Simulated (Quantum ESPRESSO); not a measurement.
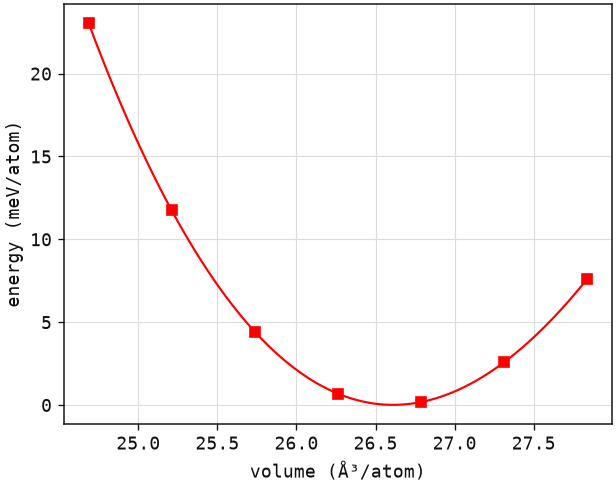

Plotted: energy against volume for MgTe, space group Fm-3m (No. 225).

Cell as given: a = 4.204 Å, b = 4.204 Å, c = 4.204 Å, α = 60.00°, β = 60.00°, γ = 60.00°; 2 atoms.

Method: plane-wave DFT, no spin polarisation; energies at scaled volumes of the given cell, shape and fractions fixed, counted from the fit's minimum, third-order Birch-Murnaghan fit (Quantum ESPRESSO 7.5). Level: PBE.

- k mesh: 8×8×8
- occupations: Fermi–Dirac
- smearing width: 0.05 eV
- potentials: SSSP 1.3 efficiency PBE
- wave cutoff: 748.3 eV
- density cutoff: 5987 eV

This calculation gives: equilibrium volume 26.61 Å³/atom and bulk modulus 46.5 GPa.

Now Mg is replaced by Sn on all its sites, which gives SnTe in the same structure. The second calculation uses wave cutoff 816.342 eV and k mesh 7×7×7. What happens?

The equilibrium volume rises from 26.61 to 32.80 Å³/atom (+23 %) and the bulk modulus falls from 46.5 to 40.2 GPa (−14 %).

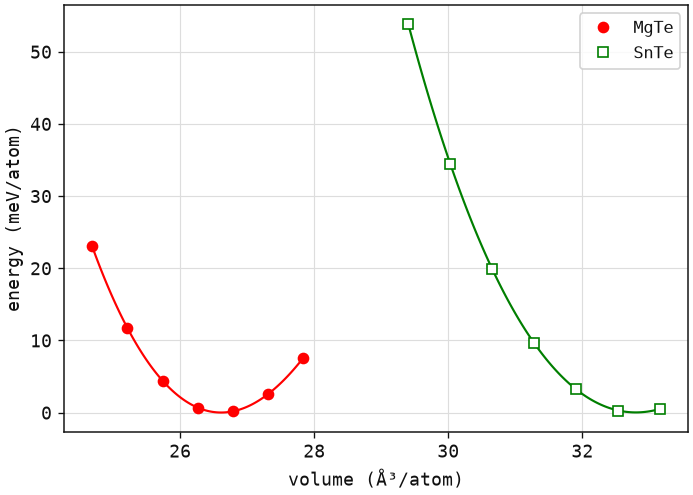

The two results together.

V0 and the bulk modulus come from third-order Birch–Murnaghan fits.

Wall-clock times with 2 atoms in the input: PBE single point (5 runs), 15 to 17 s each; PBE equation of state (2 runs), 1.8 to 6.2 min each. They ran on one thread of Arm Neoverse N1 or Arm Neoverse V1. Launch command: `OMP_NUM_THREADS=1 pw.x -in pw.in > pw.out`. The times give a sense of scale, and aren't a controlled comparison. The hosts were shared with other jobs.
